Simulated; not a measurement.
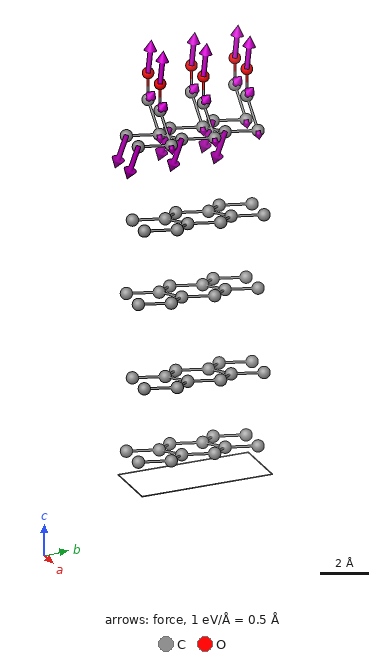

Starting geometry of a slab of composition C11O (cut from the Fmmm phase) with the computed forces as purple arrows. The picture is a ball-and-stick view of the 2 × 3 repeat of the cell, outlined in the plane, without the vacuum, seen slightly off an axis.

Case: CO put at a bridge C-C site. The slab is the (0 0 1) face of C with CO on it. 4 atoms are held fixed.

Computed with an electronic-structure code, DFT PBE+D3(BJ), scalar-relativistic, plane waves, PAW. Set-up: plane-wave cutoff 420 eV; k-point mesh 12 × 12 × 1; occupations gaussian; smearing width 0.1 eV; no spin polarisation; dipole correction; atoms relaxed in a fixed cell; force threshold 0.03 eV/Å; at most 70 steps.

Question: Is this structure relaxed? If not, where do the atoms go?

Answer: It isn't relaxed: the largest force vector, on a C atom, is 3.37 eV/Å. The final displacements follow the starting forces only in part (cosine between the two patterns 0.44). The energy falls by 3.931 eV per cell of the calculation in 23 accepted moves (26 points after the start). The largest force component goes from 3 to 0.0073 eV/Å. The line search rejected the trial step at point 23 of the run, counted from 0. 2 steps only repeated the SCF at the same geometry. The forces were under the threshold at step 15 (counted from 0), but the run went on from there. The largest moves, 1.77 Å, are those of C and O atoms. Largest moves by element: C 1.77 Å, O 1.76 Å. The lattice vectors keep their values. Among the contacts that change: C–C 1.571 → 3.465 Å, C–C 1.865 → 3.465 Å, C–O 1.150 → 1.134 Å. Near contacts open: C–C (1.57 → 3.46 Å). Cost: 11 min on 1 thread of AMD EPYC 9R45 96-Core Processor (Zen 5), on a shared host, peak memory 0.71 GiB.

Limits of the set-up: the periodic images lie only 2.5 Å apart, so the values are limited by the cell's size.
